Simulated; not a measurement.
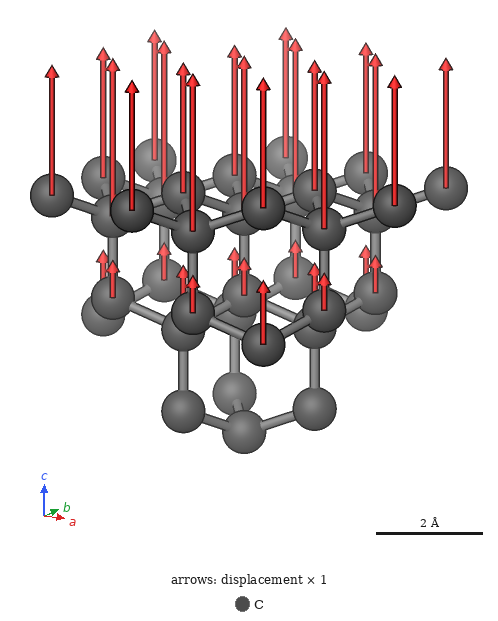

This is a constrained relaxation of a slab of composition C (cut from the P6_3/mmc phase). The starting structure is drawn; red arrows show the displacements, at their true length.

A ball-and-stick model of the atoms within 4.2 Å of the atom that moves most (axes of the 2 × 2 repeat of the cell, outlined in the plane, without the vacuum (origin shifted)), seen slightly off an axis.

Case: lower part held, upper part relaxed from the bulk's places. The slab is the (0 0 1) face of C. 16 atoms are held fixed.

Level of theory: DFT PBEsol, scalar-relativistic, plane waves, PAW.

Input file:
```yaml
crystal:
  lattice:
    - [4.9976299355, 0.0, 0.0]
    - [-2.4988149677, 4.3280744828, 0.0]
    - [0.0, 0.0, 21.7638682922]
  atoms:
    - { symbol: C, position: [0.1666666667, 0.3333333333, 0.3446078564] }
    - { symbol: C, position: [0.1666666667, 0.8333333333, 0.3446078564] }
    - { symbol: C, position: [0.6666666667, 0.3333333333, 0.3446078564] }
    - { symbol: C, position: [0.6666666667, 0.8333333333, 0.3446078564] }
    - { symbol: C, position: [0.3333333333, 0.1666666667, 0.3686208106] }
    - { symbol: C, position: [0.3333333333, 0.6666666667, 0.3686208106] }
    - { symbol: C, position: [0.8333333333, 0.1666666667, 0.3686208106] }
    - { symbol: C, position: [0.8333333333, 0.6666666667, 0.3686208106] }
    - { symbol: C, position: [0.3333333333, 0.1666666667, 0.4401983008] }
    - { symbol: C, position: [0.3333333333, 0.6666666667, 0.4401983008] }
    - { symbol: C, position: [0.8333333333, 0.1666666667, 0.4401983008] }
    - { symbol: C, position: [0.8333333333, 0.6666666667, 0.4401983008] }
    - { symbol: C, position: [0.1666666667, 0.3333333333, 0.4642112549] }
    - { symbol: C, position: [0.1666666667, 0.8333333333, 0.4642112549] }
    - { symbol: C, position: [0.6666666667, 0.3333333333, 0.4642112549] }
    - { symbol: C, position: [0.6666666667, 0.8333333333, 0.4642112549] }
    - { symbol: C, position: [0.1666666667, 0.3333333333, 0.5357887451] }
    - { symbol: C, position: [0.1666666667, 0.8333333333, 0.5357887451] }
    - { symbol: C, position: [0.6666666667, 0.3333333333, 0.5357887451] }
    - { symbol: C, position: [0.6666666667, 0.8333333333, 0.5357887451] }
    - { symbol: C, position: [0.3333333333, 0.1666666667, 0.5598016992] }
    - { symbol: C, position: [0.3333333333, 0.6666666667, 0.5598016992] }
    - { symbol: C, position: [0.8333333333, 0.1666666667, 0.5598016992] }
    - { symbol: C, position: [0.8333333333, 0.6666666667, 0.5598016992] }
    - { symbol: C, position: [0.3333333333, 0.1666666667, 0.6313791894] }
    - { symbol: C, position: [0.3333333333, 0.6666666667, 0.6313791894] }
    - { symbol: C, position: [0.8333333333, 0.1666666667, 0.6313791894] }
    - { symbol: C, position: [0.8333333333, 0.6666666667, 0.6313791894] }
    - { symbol: C, position: [0.1666666667, 0.3333333333, 0.6553921436] }
    - { symbol: C, position: [0.1666666667, 0.8333333333, 0.6553921436] }
    - { symbol: C, position: [0.6666666667, 0.3333333333, 0.6553921436] }
    - { symbol: C, position: [0.6666666667, 0.8333333333, 0.6553921436] }
basis:
  ecutwfc: 420
kpoints:
  mp_grid: { grid: [6, 6, 1] }
hamiltonian:
  xc: pbesol
scf:
  occupations: { method: gaussian, width: 0.05 }
output:
  forces: true
  eigenvalues: true
  write_density: true
  write_potential: true
  elf: true
  volumetric_format: npy
relax:
  adjacent_minimum: "off"
  f_tol: 0.02
  max_steps: 90
  constraints: [{ sites: [0, 1, 2, 3, 4, 5, 6, 7, 8, 9, 10, 11, 12, 13, 14, 15] }]
efield:
  axis: 3
  dipole_correction: true
  ramp_width: 0.04
```

Command:
```bash
dft run input.yaml --threads 4 --pin off --max-ram 10240MiB --backend cpu --events-out ev --progress --plain --runs-dir out
```

> Describe the change and its energy.

Over 25 accepted moves (26 points after the start) the energy falls by 4.526 eV per cell of the calculation. Largest force component left free by the constraints: 4.5 eV/Å at the start, 0.012 eV/Å at the end. 1 step only repeated the SCF at the same geometry. The largest moves, 3.03 Å, are those of C25, C26, C27 and C28. C25 goes along the normal (+c). The cell stays as it was. Among the contacts that change: C21–C25 1.558 → 3.846 Å, C13–C17 1.558 → 2.803 Å, C17–C21 1.534 → 1.443 Å. Near contacts open, among them: C13–C17 (1.56 → 2.80 Å), C14–C18 (1.56 → 2.80 Å), C15–C19 (1.56 → 2.80 Å), C21–C25 (1.56 → 3.85 Å). Bond angles that change, for instance: C30–C28–C31 109.0° → 120.0°. The run may lie on a higher electronic state than the lowest, so the end point isn't shown to be the ground-state structure. Cost: 3.8 min on 4 threads of Intel(R) Xeon(R) Platinum 8488C (Sapphire Rapids) (shared host), peak memory 1.3 GiB.
